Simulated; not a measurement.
**SnSe: 7 runs along one coordinate**

System: SnSe (P4mm, 4 atoms in the cell).
Method: DFT r2SCAN, scalar-relativistic, plane waves, PAW, no spin polarisation.

The 7 runs differ only in the geometry, by a shift of atoms along one path in a fixed cell. The shift s is measured from run 4: Se3 moves along the Cartesian direction (0.00, 0.00, −1.00). The structure derives from a Materials Project entry.

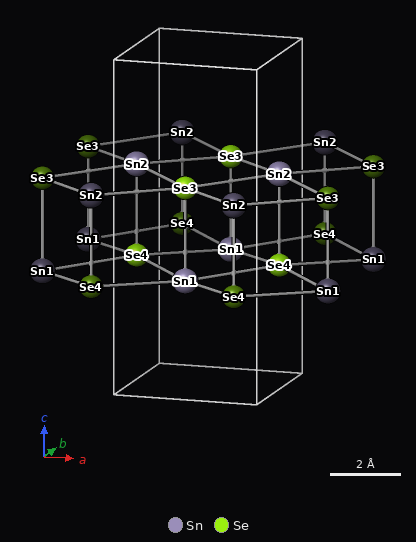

Figure 1. The structure of run 4 (ball-and-stick view of the cell of the calculation, with the vacuum cut short, seen slightly off an axis; neighbours outside the cell are drawn fainter; atoms are numbered from 1 in the order of the input).

### Input of run 4
```yaml
crystal:
  lattice:
    - [4.2860948229, 0.0, 0.0]
    - [0.0, 4.2860948229, 0.0]
    - [0.0, 0.0, 10.9898489716]
  atoms:
    - { symbol: Sn, position: [0.5, 0.0, 0.3713940265] }
    - { symbol: Sn, position: [0.0, 0.5, 0.6286059735] }
    - { symbol: Se, position: [0.5, 0.0, 0.6196375356] }
    - { symbol: Se, position: [0.0, 0.5, 0.3849121175] }
basis:
  ecutwfc: 500
kpoints:
  mp_grid: { grid: [6, 6, 4] }
hamiltonian:
  xc: r2scan
scf:
  occupations: { method: gaussian, width: 0.05 }
output:
  forces: true
  stress: true
  eigenvalues: true
```

Command:
```bash
dft run input.yaml --threads 1 --pin off --max-ram 2560MiB --backend cpu --events-out ev --progress --plain --runs-dir out
```

Lattice vectors (Å) and fractional positions of run 4:
```
   4.286095    0.000000    0.000000
   0.000000    4.286095    0.000000
   0.000000    0.000000   10.989849
Sn  0.500000  0.000000  0.371394
Sn  0.000000  0.500000  0.628606
Se  0.500000  0.000000  0.619638
Se  0.000000  0.500000  0.384912
```

Run 2 differs from it as follows:
```diff
-    - { symbol: Se, position: [0.5, 0.0, 0.6196375356] }
+    - { symbol: Se, position: [0.5, 0.0, 0.6287368417] }
```

### Results, with one run withheld

```tsv
run	shift s of Se3 (Å)	free energy per atom, from the lowest run given (meV)	pressure (GPa)	gap on the mesh (eV)	force along the path (eV/Å)
1	−0.1500	23.37	−0.70	1.29	0.899
2	−0.1000	?	?	?	?
3	−0.0500	5.19	−0.40	1.63	0.533
4	0.0000	0.00	−0.22	1.74	0.291
5	0.1500	7.20	0.47	1.71	−0.772
6	0.2000	19.90	0.77	1.66	−1.276
7	0.2500	39.52	1.11	1.60	−1.880
```

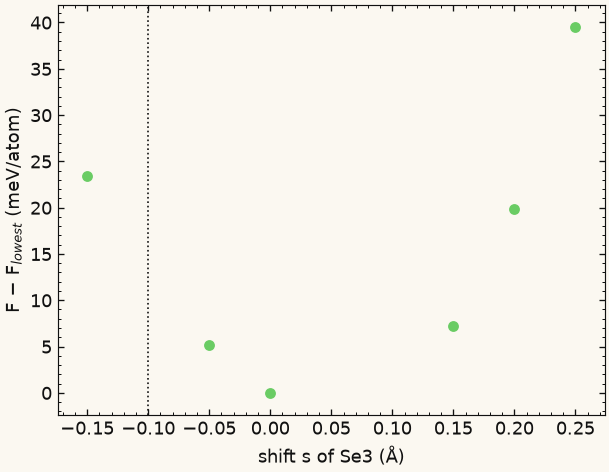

Figure 2. Free energy per atom of the runs given; the dotted line marks run 2.

Estimate the energy of run 2 from the others.

A cubic polynomial in the coordinate, fitted to the 6 runs given, misses them by at most 0.13 meV per atom. With x = s − 0.0667, it reads F = −1.9396 + 27.572 x + 891.07 x² + 1040.2 x³ (meV per atom). At run 2 it gives 13.41 meV per atom, and the run itself gives 13.14. The slope of the fit gives a force −dF/ds of 0.731 eV/Å along the path (summed over the atoms that move), and the printed forces give 0.733 eV/Å. The fit has its minimum at s = 0.0508 Å. The gap on the mesh lies between 1.29 eV (run 1) and 1.74 eV (run 4); run 2 has 1.46 eV. These are gaps of this functional on this mesh, which can miss the band edges; they aren't the measured gap.

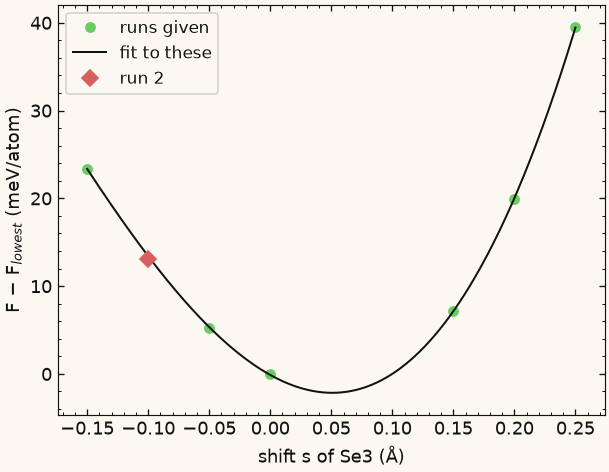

Figure 3. The fit and the withheld run.

### Output, shortened to warnings, some set-up lines, iterations and results (run 2)
```
Basis set: ecut = 500 eV, 5113 PW (Γ), exchange–correlation on 128×128×324 points (64 copies of the dense FFT grid, shifted against one another)
Symmetry: 8 space group operations
k-points: 30 of 144 (time reversal used)
Initial density: superposition of atomic densities (neutral atoms: chi_scale 0, normalization atom), corrected by the library's trained network
[...]
SCF iter   1: F=—  HF=-23034.931201 eV  |F-HF|=—  |Δ(HF+E_count)|=         —  Δρ=4.07e-3  dr2=6.67e-2  dr2_τ=7.08e-3  ethr=1.77e-3  ⟨swp⟩=7.2  Hψ=4520  notcnv=0  defer=1
SCF iter   2: F=—  HF=-23034.937822 eV  |F-HF|=—  |Δ(HF+E_count)|=   6.62e-3  Δρ=1.76e-3  dr2=8.06e-3  dr2_τ=4.14e-4  ethr=1.11e-4  ⟨swp⟩=3.1  Hψ=2359  notcnv=0  defer=46
SCF iter   3: F=—  HF=-23034.939419 eV  |F-HF|=—  |Δ(HF+E_count)|=   1.60e-3  Δρ=8.47e-4  dr2=2.54e-3  dr2_τ=4.32e-5  ethr=1.34e-5  ⟨swp⟩=2.4  Hψ=1500  notcnv=0  defer=16
SCF iter   4: F=—  HF=-23034.940296 eV  |F-HF|=—  |Δ(HF+E_count)|=   8.77e-4  Δρ=3.13e-4  dr2=4.58e-4  dr2_τ=8.76e-6  ethr=4.23e-6  ⟨swp⟩=2.1  Hψ=1355  notcnv=0  defer=16
SCF iter   5: F=—  HF=-23034.940584 eV  |F-HF|=—  |Δ(HF+E_count)|=   2.87e-4  Δρ=1.06e-4  dr2=4.57e-5  dr2_τ=6.17e-7  ethr=7.64e-7  ⟨swp⟩=2.3  Hψ=1536  notcnv=0  defer=16
SCF iter   6: F=—  HF=-23034.940739 eV  |F-HF|=—  |Δ(HF+E_count)|=   1.55e-4  Δρ=3.73e-5  dr2=4.33e-6  dr2_τ=7.36e-8  ethr=7.62e-8  ⟨swp⟩=2.0  Hψ=1366  notcnv=0  defer=16
SCF iter   7: F=—  HF=-23034.940755 eV  |F-HF|=—  |Δ(HF+E_count)|=   1.63e-5  Δρ=1.45e-5  dr2=7.12e-7  dr2_τ=2.27e-8  ethr=7.22e-9  ⟨swp⟩=2.7  Hψ=2086  notcnv=0  defer=16
SCF iter   8: F=-23034.940756 eV  HF=-23034.940756 eV  |F-HF|=6.72e-8  |Δ(HF+E_count)|=   6.03e-7  Δρ=4.40e-6  dr2=4.26e-8  dr2_τ=6.88e-10  ethr=1.67e-10  ⟨swp⟩=7.5  Hψ=4950  …
SCF 1 converged in 8 iterations: F = -23034.940756 eV  dr2 = 4.26e-8
SCF converged after 8 iterations
Free energy (F): -23034.940756 eV
Harris-Foulkes:  -23034.940756 eV  (|F-HF|=6.72e-8)
Internal energy: -23034.940756 eV  (E = F + TS)
E sigma→0 (E₀):  -23034.940756 eV
Fermi energy:    3.301027 eV
--- Per-component energies (eV) ---
  E_band       = -1355.497552
  E_kinetic    = 605.581902
  E_local      = -16088.467641  (includes V_loc(G=0)·N_el)
  E_nonlocal   = -1257.433902
  E_hartree    = 8041.972835
  E_xc         = -946.841051
  E_vxc        = -421.016541  (∫ρ·V_xc dr)
  E_paw        = -12161.102471  (= ΣΔE_a)
  E_vpaw       = -302.058444  (= ΣTr[D̂ρ^β])
  E_aug_tail   = -0.000413  (compensation charges beyond the density's cutoff)
  E_vtau       = 23.965538  (kinetic-family band-sum trace: ∫τ·v_τ [+ j·A + Jᵃ·Aᵃ] dr)
  E_ewald      = -1226.591113
  E_core_change = -2.058901  (= ΣΔE_core)
  E_smearing   = -0.000000  (= −TS)
  E_closure    = -0.000000  (closes the sum)
  Σ components = -23034.940756   (vs F -23034.940756, Δ=0.00e0)
--- Forces (eV/Å), atoms counted from 1 ---
  atom   1  Sn     0.00000000    -0.00000000     0.67679366
  atom   2  Sn     0.00000000     0.00000000     0.17559634
  atom   3  Se    -0.00000000     0.00000000    -0.73308327
  atom   4  Se    -0.00000000    -0.00000000    -0.11929901
  max |Σ_I F_I| component: 7.72e-6 eV/Å
--- Stress (GPa, compression-positive) ---
       -0.205624      -0.000000       0.000000
       -0.000000      -0.205624      -0.000000
        0.000000      -0.000000      -1.269825
  P = ⅓ Tr σ = -0.5604 GPa (-5.604 kbar)
```

Cost: 7 timed runs behind this (r2SCAN single point; inputs of 4 atoms) took 22 to 24 s of wall time each (median 23 s), on one thread of Intel Xeon Platinum 8488C (Sapphire Rapids). The hosts were shared, so the times are rough. The program was a development build.
